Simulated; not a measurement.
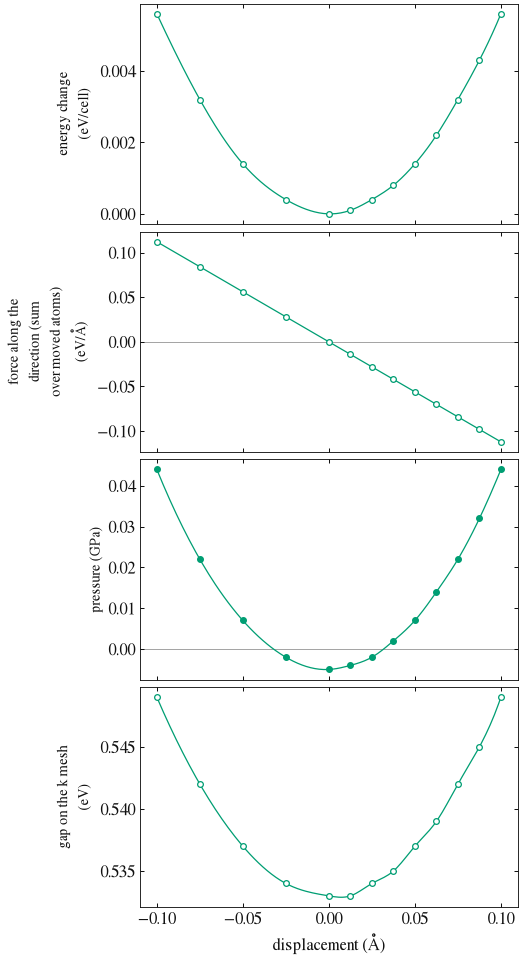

The figure shows the energy change, force along the direction (sum over moved atoms), pressure and gap on the k mesh against displacement for RbAu, space group Pm-3m (No. 221).

The given structure:
```xyz
2
Lattice="4.0980 0.0000 0.0000 0.0000 4.0980 0.0000 0.0000 0.0000 4.0980" Properties=species:S:1:pos:R:3 pbc="T T T"
Rb    2.0490    2.0490    2.0490
Au    0.0000    0.0000    0.0000
```

Method: all atoms of one element of a crystal moved along a line, all else fixed, by plane-wave density functional theory with PAW datasets, free energies less that of the undisturbed cell, pressure positive in compression; scalar-relativistic. Level: r2SCAN, no spin polarisation.

- wave cutoff: 500 eV
- k mesh: 8×8×8
- occupations: Gaussian
- smearing width: 0.05 eV
- k shift: (0, 0, 0) (mesh steps)
- start: as given
- moved element: Rb
- direction: (−1, 0, 0) (Cartesian unit vector)

The points at displacement −0.075, −0.025, 0.05 and 0.1 follow from computed ones by symmetry.

Question: Where is the energy change lowest, and are there other minima?

Answer: The lowest computed point is at displacement 0.0000 Å (0.0000 eV/cell), in a single well.

Question: How does the force along the direction (sum over moved atoms) vary with displacement?

Answer: It falls from 0.1121 eV/Å at displacement −0.1000 Å to −0.1121 eV/Å at 0.1000 Å, and changes sign near 0.000 Å.

Question: How does the pressure vary with displacement?

Answer: It goes from 0.044 GPa at displacement −0.1000 Å to 0.044 GPa at 0.1000 Å, not monotonically, with a low of −0.005 GPa at 0.0000 Å, and changes sign near −0.031 Å and 0.031 Å.

Limits of the calculation: reference crystal is not relaxed.

Timing: 9 of the runs behind this (r2SCAN single point; inputs of 2 atoms) needed 11 to 27 s of wall time each (median 21 s), on one thread of Arm Neoverse N1 or Arm Neoverse V1. Launch command of the longest: `dft run input.yaml --threads 1 --pin off --max-ram 2560MiB --backend cpu --events-out ev --progress --plain --runs-dir out`. The hosts were shared, so the times are rough. The program was a development build.
